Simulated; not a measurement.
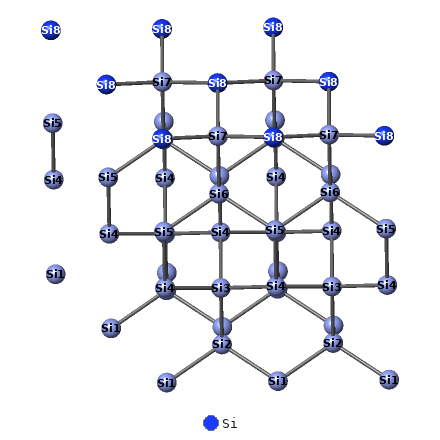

The system is CO on a Si(001) slab cut from the P6_3/mmc phase, its upper half relaxed before the scan (8 atoms of substrate and one adsorbate in a 1 × 1 cell); the picture shows it without the atoms that are moved over the map. CO (O end down) is moved over the surface cell at a fixed height above a rigid substrate; the origin of the map has the adsorbate above Si8; the height is held at 3.70 Å. Places are given modulo a cell vector. The map is drawn in real space over the plane of the surface. The scan uses a 6 × 6 grid; 10 points were computed and 26 follow by symmetry. Energies: meV, counted from the lowest grid point. With one adsorbate in each 1 × 1 cell, its nearest image is 3.8 Å away, so neighbouring adsorbates interact. At a fixed height the lowest place need not be the adsorption site. Method: DFT PBE+D3(BJ), scalar-relativistic, plane waves, PAW. Settings: cutoff 420 eV, k-mesh 9×9×1, gaussian smearing 0.05 eV, no spin polarisation.

Range: position of O9 along the first surface vector from 0.000 to 0.833; position of O9 along the second surface vector from 0.000 to 0.833.

Predict the map.

Answer. The lowest grid point is at a threefold hollow, (2/6, 4/6) of the cell vectors. The highest grid point, the top site over a surface Si atom, (0/6, 0/6) of the cell vectors, lies 12.7 meV above the lowest. On the interpolated surface the easiest way out of the lowest well to a well of about the same depth near a threefold hollow over a second-layer Si atom, (4/6, 2/6) of the cell vectors passes a barrier of about 1.2 meV.

| second ↓, first → | 0/6 | 1/6 | 2/6 | 3/6 | 4/6 | 5/6 |
| --- | --- | --- | --- | --- | --- | --- |
| 5/6 | 9.6 | 5.2 | 1.2 | 1.2 | 5.2 | 9.6 |
| 4/6 | 3.8 | 1.2 | 0.0 | 1.2 | 3.8 | 5.3 |
| 3/6 | 1.2 | 1.2 | 1.2 | 1.2 | 1.3 | 1.3 |
| 2/6 | 3.8 | 5.2 | 3.8 | 1.3 | 0.2 | 1.3 |
| 1/6 | 9.6 | 9.6 | 5.3 | 1.3 | 1.3 | 5.3 |
| 0/6 | 12.7 | 9.6 | 3.8 | 1.2 | 3.8 | 9.6 |

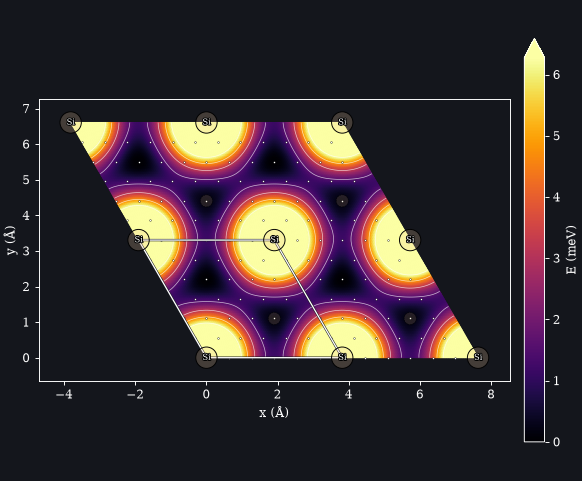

Drawn: a smooth colour map with a few white contour lines, dots at the grid points, labelled circles for the atoms of the top layer and small ones for the second layer, the outline of one cell of the 2 × 2 shown, one colour for all values above the top of the scale. Between grid points the surface is interpolated.

Time for the 10 points that were run: 11 min on 1 thread of Arm Neoverse N1, with other jobs on the host.

PAW datasets: the set soft_1.
